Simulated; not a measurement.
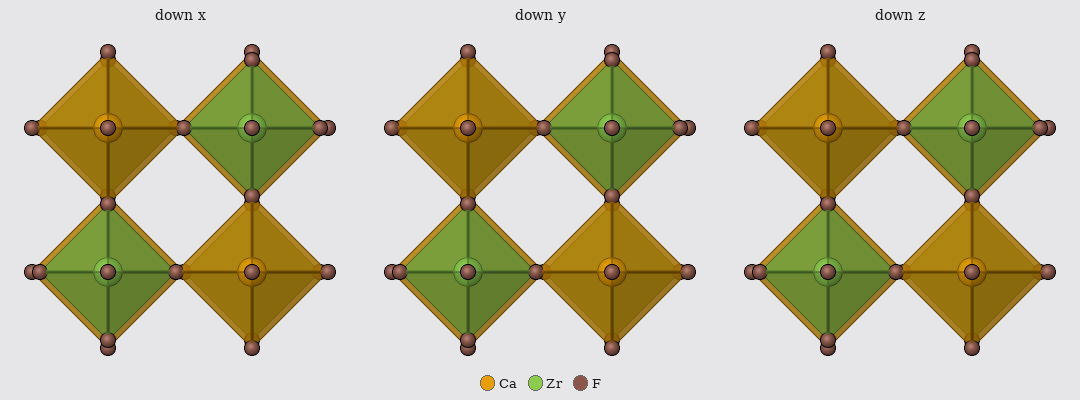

Blocks of 2 × 2 × 2 octahedra, seen down the three pseudocubic axes x, y and z (centre-to-centre directions).

The compound is CaZrF6, taken as the input geometry of an electronic-structure calculation (not necessarily at equilibrium).

Question: Which atoms centre the octahedra, which link them, and which fill the cavities?

Answer: Ca and Zr at the centres, F at the shared corners, nothing in the cavities: a perovskite-type framework of corner-sharing octahedra with the large cavities empty (ReO3 type).

Question: How are the octahedra tilted about each axis, and what is the Glazer symbol?

Answer: The octahedra are not tilted (under 0.5° about every axis): a⁰a⁰a⁰.

Question: What are the Ca–F–Zr angles?

Answer: Along x: 180.0°; along y: 180.0°; along z: 180.0°.

Question: How are Ca and Zr ordered over the octahedra?

Answer: Ca and Zr are ordered in the rock-salt pattern: every octahedron is linked to six of the other kind.

Question: Which space group does the whole structure have?

Answer: Fm-3m (No. 225).

The PBEsol single point behind this (16 atoms in its input) took 3.5 s of wall time on 4 threads of Arm Neoverse N1, with a peak memory of 0.63 GiB. The host was shared with other jobs. The program was a development build.
